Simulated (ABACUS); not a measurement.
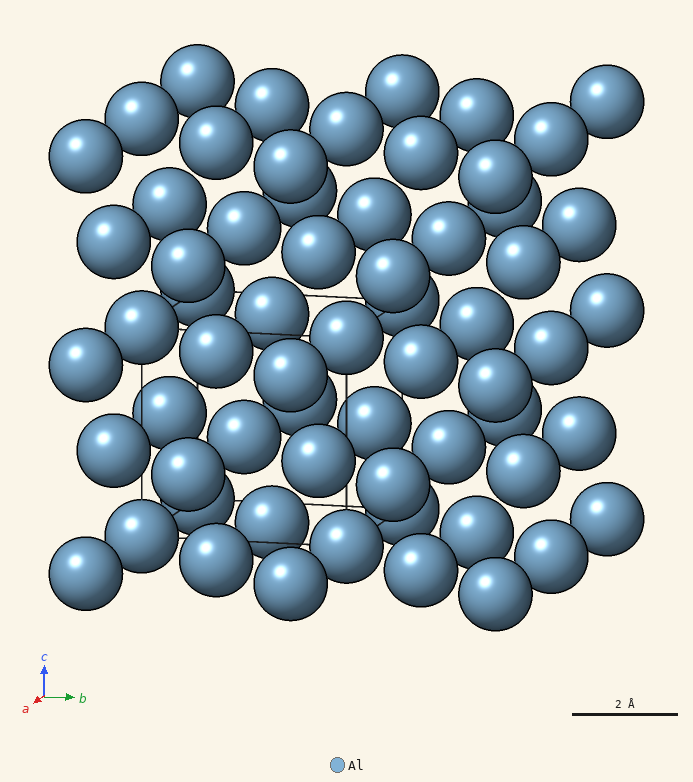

**Figure 1.** The structure as given in the input (spheres-only view of the cell 4 times as large as that of the calculation, set on its symmetry axes, repeated 2 × 2 × 2, seen slightly off an axis).

# Al: geometry relaxation (part 1 of 2)

Al (Fm-3m, 1 atom in the cell), computed with Kohn-Sham DFT of a periodic cell, AM05, PseudoDojo NC SR 0.4.1 PBEsol standard, no spin polarisation (ABACUS 3.10.1).

The structure derives from an entry of the Crystallography Open Database.

Input file:
```
INPUT_PARAMETERS
suffix              Al
calculation         cell-relax
basis_type          pw
pseudo_dir          ./
latname             fcc
symmetry            1
dft_functional      GGA_X_AM05+GGA_C_AM05
ecutwfc             41
pseudo_rcut         10
nspin               1
nbands              6
ks_solver           dav
smearing_method     fd
smearing_sigma      0.00367493
scf_thr             1e-08
scf_nmax            100
mixing_type         broyden
mixing_beta         0.7
cal_force           1
cal_stress          1
relax_nmax          60
force_thr_ev        0.01
relax_method        cg
out_stru            1
stress_thr          0.2
kpar                4
```

File STRU:
```
ATOMIC_SPECIES
Al 26.9815 Al.upf

LATTICE_CONSTANT
7.6526538115

ATOMIC_POSITIONS
Direct

Al
0.0
1
0.0000000000 0.0000000000 0.0000000000 1 1 1
```

File KPT:
```
K_POINTS
0
Gamma
9 9 9 0 0 0
```

Run on 4 threads of AMD EPYC (Zen 4), 16 GiB of memory available, shared host.

Command:
```bash
OMP_NUM_THREADS=1 mpirun -np 4 abacus > log
```

What the program printed:
```
ABACUS v3.10.1

               Atomic-orbital Based Ab-initio Computation at UStc

 ------------------------------------------------------------------------------------

 READING GENERAL INFORMATION
                           global_out_dir = OUT.Al/
                           global_in_card = INPUT
                               pseudo_dir = ./
                              orbital_dir =
                                    DSIZE = 4
                                    GSIZE = 1

 READING UNITCELL INFORMATION
                                    ntype = 1
                  lattice constant (Bohr) = 7.65265
              lattice constant (Angstrom) = 4.04961

 READING ATOM TYPE 1
                               atom label = Al
                      L=0, number of zeta = 1
                      L=1, number of zeta = 1
                      L=2, number of zeta = 1
             number of atom for this type = 1

                        TOTAL ATOM NUMBER = 1
DIRECT COORDINATES
    atom                   x                   y                   z     mag                  vx                  vy                  vz
taud_Al1            0.0000000000        0.0000000000        0.0000000000  0.0000        0.0000000000        0.0000000000        0.0000000000

                          Volume (Bohr^3) = 112.041
                             Volume (A^3) = 16.6027

 Lattice vectors: (Cartesian coordinate: in unit of a_0)
                 -0.5                  +0                +0.5
                   +0                +0.5                +0.5
                 -0.5                +0.5                  +0
 Reciprocal vectors: (Cartesian coordinate: in unit of 2 pi/a_0)
                   -1                  -1                  +1
                   +1                  +1                  +1
                   -1                  +1                  -1
 The esolver type has been set to : ksdft_pw

                PAO radial cut off (Bohr) = 10

 Read in pseudopotential file is Al.upf
                     pseudopotential type = NC
          exchange-correlation functional = PBESOL
                 nonlocal core correction = 1
                        valence electrons = 3
                                     lmax = 2
                           number of zeta = 2
                     number of projectors = 6
                           L of projector = 0
                           L of projector = 0
                           L of projector = 1
                           L of projector = 1
                           L of projector = 2
                           L of projector = 2
 XC functional updated to : GGA_X_AM05+GGA_C_AM05
          exchange-correlation functional = GGA_X_AM05+GGA_C_AM05
     initial pseudo atomic orbital number = 4

 SETUP THE ELECTRONS NUMBER
            electron number of element Al = 3
      total electron number of element Al = 3
            AUTOSET number of electrons:  = 3
                           occupied bands = 2
                                   NBANDS = 6
                                   NLOCAL = 9

 SETUP THE PLANE WAVE BASIS
 energy cutoff for charge/potential (unit:Ry) = 164
            fft grid for charge/potential = [ 24, 24, 24 ]
                        fft grid division = [ 1, 1, 1 ]
        big fft grid for charge/potential = [ 24, 24, 24 ]
                                     nbxx = 13824
                                     nrxx = 13824

 SETUP PLANE WAVES FOR CHARGE/POTENTIAL
                    number of plane waves = 3943
                         number of sticks = 337

 PARALLEL PW FOR CHARGE/POTENTIAL
     PROC   COLUMNS(POT)             PW
        1            337           3943
 --------------- sum -------------------
        1            337           3943
                            number of |g| = 83
                                  max |g| = 243
                                  min |g| = 0

----------- Double Check Mixing Parameters Begin ------------
mixing_type: broyden
mixing_beta: 0.7
mixing_gg0: 1
mixing_gg0_min: 0.1
mixing_ndim: 8
----------- Double Check Mixing Parameters End ------------

 LATTICE VECTORS: (CARTESIAN COORDINATE: IN UNIT OF A0)
                 -0.5                  +0                +0.5
                   +0                +0.5                +0.5
                 -0.5                +0.5                  +0
                       right hand lattice = 1
                                   NORM_A = 0.707107
                                   NORM_B = 0.707107
                                   NORM_C = 0.707107
                           ALPHA (DEGREE) = 60
                           BETA  (DEGREE) = 60
                           GAMMA (DEGREE) = 60

 The lattice vectors have been changed (STRU_SIMPLE.cif)

(for optimal symmetric configuration:)
                             BRAVAIS TYPE = 3
                     BRAVAIS LATTICE NAME = 03. Cubic F (face-centered)
                                    ibrav = 3
                                    IBRAV = 3
                                  BRAVAIS = FACE CENTERED CUBIC
                       LATTICE CONSTANT A = 1
Original cell was already a primitive cell.
                        ROTATION MATRICES = 48
              PURE POINT GROUP OPERATIONS = 48
                   SPACE GROUP OPERATIONS = 48
                              POINT GROUP = O_h
               POINT GROUP IN SPACE GROUP = O_h

 SETUP K-POINTS
                                    nspin = 1
                   Input type of k points = Monkhorst-Pack(Gamma)
                                   nkstot = 729
                       right hand lattice = 1
(for reciprocal lattice: )
                             BRAVAIS TYPE = 2
                     BRAVAIS LATTICE NAME = 02. Cubic I (body-centered)
                                    ibrav = 2
                       right hand lattice = 1
(for k-lattice: )
                             BRAVAIS TYPE = 2
                     BRAVAIS LATTICE NAME = 02. Cubic I (body-centered)
                                    ibrav = 2
                       right hand lattice = 1
                        ROTATION MATRICES = 48
                               nkstot_ibz = 35
K-POINTS REDUCTION ACCORDING TO SYMMETRY
     IBZ    DIRECT_X    DIRECT_Y    DIRECT_Z  WEIGHT  ibz2bz
       1  0.00000000  0.00000000  0.00000000  0.0014       0
       2  0.11111111  0.11111111  0.11111111  0.0110       1
       3  0.22222222  0.22222222  0.22222222  0.0110       2
       4  0.33333333  0.33333333  0.33333333  0.0110       3
       5  0.44444444  0.44444444  0.44444444  0.0110       4
       6  0.11111111  0.11111111  0.00000000  0.0082      10
       7  0.22222222  0.22222222  0.11111111  0.0329      11
       8  0.33333333  0.33333333  0.22222222  0.0329      12
       9  0.44444444  0.44444444  0.33333333  0.0329      13
      10 -0.44444444  0.44444444  0.44444444  0.0329      14
      11  0.44444444  0.33333333  0.33333333  0.0329      15
      12  0.22222222  0.22222222  0.33333333  0.0329      16
      13  0.22222222  0.11111111  0.11111111  0.0165      17
      14  0.22222222  0.22222222  0.00000000  0.0082      20
      15  0.33333333  0.11111111  0.33333333  0.0329      21
      16  0.44444444  0.44444444  0.22222222  0.0329      22
      17 -0.33333333  0.44444444  0.44444444  0.0329      23
      18 -0.44444444  0.33333333  0.33333333  0.0329      24
      19  0.44444444  0.22222222  0.22222222  0.0165      25
      20  0.33333333  0.33333333  0.00000000  0.0082      30
      21  0.44444444  0.44444444  0.11111111  0.0329      31
      22 -0.22222222  0.44444444  0.44444444  0.0329      32
      23 -0.33333333  0.33333333  0.33333333  0.0165      33
      24  0.44444444  0.44444444  0.00000000  0.0082      40
      25 -0.11111111  0.44444444  0.44444444  0.0165      41
      26  0.33333333  0.11111111  0.22222222  0.0329     102
      27  0.44444444  0.33333333  0.22222222  0.0658     103
      28 -0.44444444  0.44444444  0.33333333  0.0658     104
      29  0.44444444  0.33333333  0.11111111  0.0329     112
      30 -0.44444444  0.44444444  0.22222222  0.0658     113
[... 5 further k points ...]

                               nkstot now = 35
[... K-POINTS DIRECT COORDINATES: 35 rows ...]

           k-point number in this process = 9
       minimum distributed K point number = 8
[... stars of the k points ...]

[... K-POINTS CARTESIAN COORDINATES: 9 rows ...]

[... K-POINTS DIRECT COORDINATES: 9 rows ...]

 SETUP PLANE WAVES FOR WAVE FUNCTIONS
     energy cutoff for wavefunc (unit:Ry) = 41
              fft grid for wave functions = [ 24, 24, 24 ]
                    number of plane waves = 645
                         number of sticks = 97

 PARALLEL PW FOR WAVE FUNCTIONS
     PROC   COLUMNS(POT)             PW
        1             97            645
 --------------- sum -------------------
        1             97            645

 SETUP NONLOCAL PSEUDOPOTENTIALS IN PLANE WAVE BASIS
 Al non-local projectors:
 projector 1 L=0
 projector 2 L=0
 projector 3 L=1
 projector 4 L=1
 projector 5 L=2
 projector 6 L=2
      TOTAL NUMBER OF NONLOCAL PROJECTORS = 18

 Init Non-Local PseudoPotential table :
 Init Non-Local-Pseudopotential done.

                                     npwx = 531

 Make real space PAO into reciprocal space.
       max mesh points in Pseudopotential = 1001
     dq(describe PAO in reciprocal space) = 0.01
                                    max q = 1288

 number of pseudo atomic orbitals for Al is 2
WARNING: norm of atomic wavefunction # 1 of atomic type Al is 0.99999, renormalized
WARNING: norm of atomic wavefunction # 2 of atomic type Al is 0.998852, renormalized

 -------------------------------------------
 STEP OF RELAXATION : 1
 -------------------------------------------
                                 init_chg = atomic

 PW ALGORITHM --------------- ION=   1  ELEC=   1--------------------------------
 Notice: Threshold on eigenvalues was too large.
 hsover_error=0.03 > DRHO=0.00614604
 Origin diag ethr = 0.01
 New diag ethr = 0.000204868

 Density error is 0.00607135701794
                          Error Threshold = 0.000204868040962
----------------------------------------------------------
     Energy           Rydberg                 eV
----------------------------------------------------------
 E_KohnSham     -4.6321633601        -63.0238157641
 E_Harris       -4.6146581829        -62.7856456103
 E_Fermi        0.5728357616         7.7938303763
----------------------------------------------------------

 PW ALGORITHM --------------- ION=   1  ELEC=   2--------------------------------

 Density error is 0.000647034756613
                          Error Threshold = 0.000202378567265
----------------------------------------------------------
     Energy           Rydberg                 eV
----------------------------------------------------------
 E_KohnSham     -4.6319545025        -63.0209741109
 E_Harris       -4.6249192225        -62.9252542160
 E_Fermi        0.5714943072         7.7755789522
----------------------------------------------------------

 PW ALGORITHM --------------- ION=   1  ELEC=   3--------------------------------

 Density error is 6.64890455277e-07
                          Error Threshold = 2.15678252204e-05
----------------------------------------------------------
     Energy           Rydberg                 eV
----------------------------------------------------------
 E_KohnSham     -4.6319894979        -63.0214502472
 E_Harris       -4.6319537816        -63.0209643021
 E_Fermi        0.5710780568         7.7699155755
----------------------------------------------------------

 PW ALGORITHM --------------- ION=   1  ELEC=   4--------------------------------

 Density error is 1.5556389777e-07
                          Error Threshold = 2.21630151759e-08
----------------------------------------------------------
     Energy           Rydberg                 eV
----------------------------------------------------------
 E_KohnSham     -4.6319910142        -63.0214708782
 E_Harris       -4.6319054908        -63.0203072730
 E_Fermi        0.5710690750         7.7697933714
----------------------------------------------------------

 PW ALGORITHM --------------- ION=   1  ELEC=   5--------------------------------

 Density error is 8.53114151922e-11
                          Error Threshold = 5.185463259e-09
----------------------------------------------------------
     Energy           Rydberg                 eV
----------------------------------------------------------
 E_KohnSham     -4.6319910189        -63.0214709420
 E_KS(sigma->0) -4.6317985833        -63.0188527218
 E_Harris       -4.6319916696        -63.0214797947
 E_band         0.7493902385         10.1959772697
 E_one_elec     2.9085477185         39.5728218771
 E_Hartree      0.0071815560         0.0977100827
 E_xc           -2.1552504868        -29.3236872371
 E_Ewald        -5.3920849356        -73.3630792242
 E_entropy(-TS) -0.0003848711        -0.0052364405
 E_descf        0.0000000000         0.0000000000
 E_exx          0.0000000000         0.0000000000
 E_Fermi        0.5710665315         7.7697587658
----------------------------------------------------------

 charge density convergence is achieved
 final etot is -63.021470942 eV
 EFERMI = 7.7697587658 eV

 STATE ENERGY(eV) AND OCCUPATIONS    NSPIN == 1
[... levels at 9 further k points ...]

------------------------------------------------------------------------------------------
 TOTAL-FORCE (eV/Angstrom)
------------------------------------------------------------------------------------------
                       Al1         0.0000000000         0.0000000000         0.0000000000
```

Hardware: 4 MPI ranks of AMD EPYC 9R14 (Zen 4).
